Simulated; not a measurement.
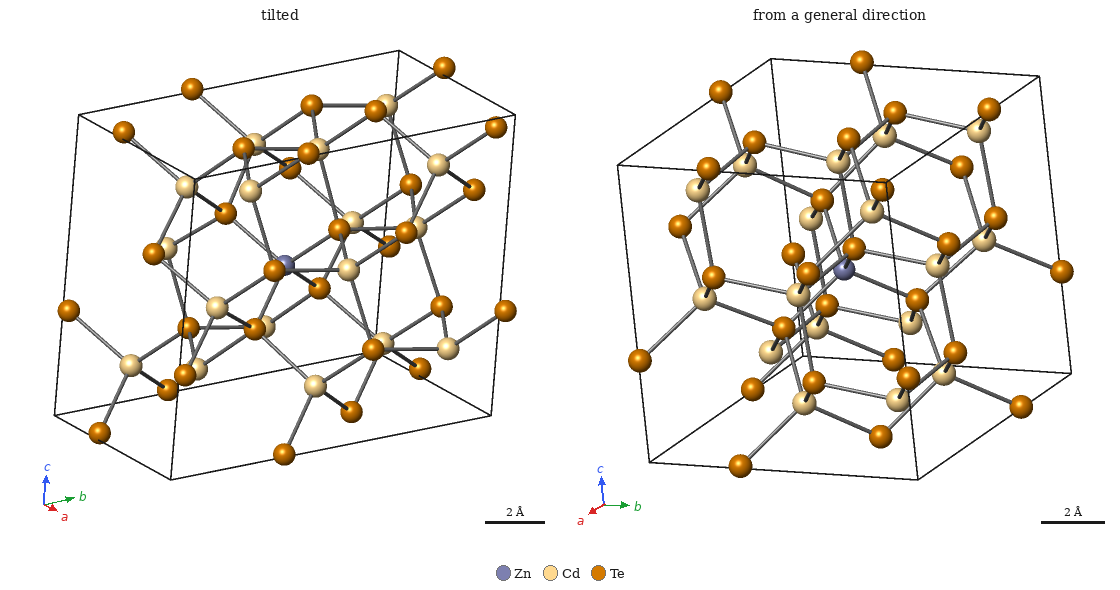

We look at a ball-and-stick model of the crystal slightly off an axis and from a general direction. Lines trace the edges of the supercell. The host is CdTe, in a cell of 36 sites, and the cell is neutral.

> What defect is present?

Zinc on a cadmium site (a substitutional impurity). It is bonded to four Te in a tetrahedral arrangement at about 2.7 Å.

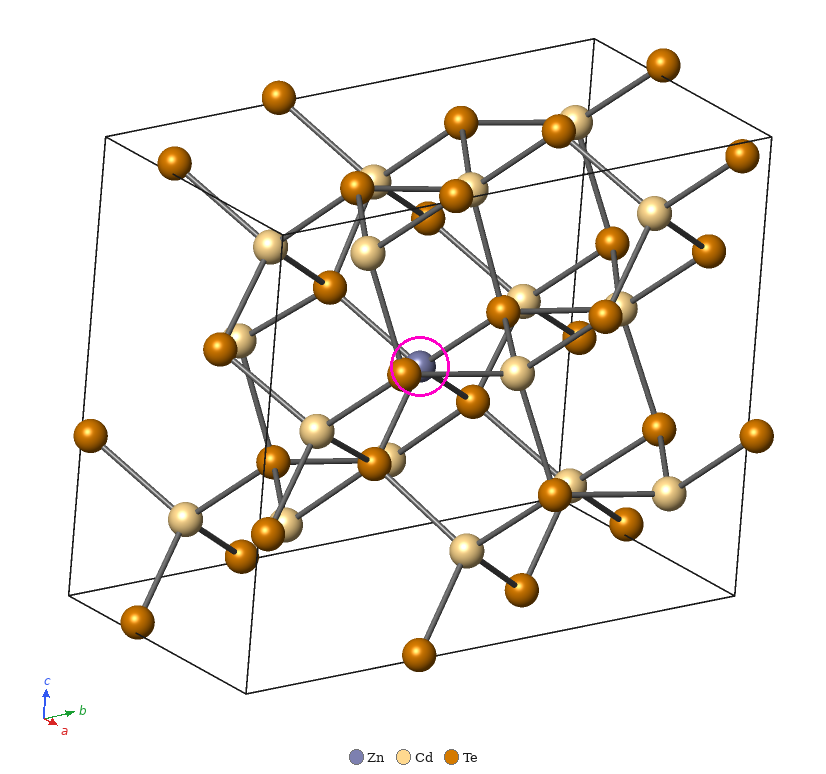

The same cell with a ring at the defect's site.

The atoms were relaxed in the host's cell with DFT PBE, scalar-relativistic, plane waves, PAW.

Time and hardware: the PBE relaxation behind this took 7.6 min of wall time on 4 threads of Arm Neoverse V2. Shared machine; development build.
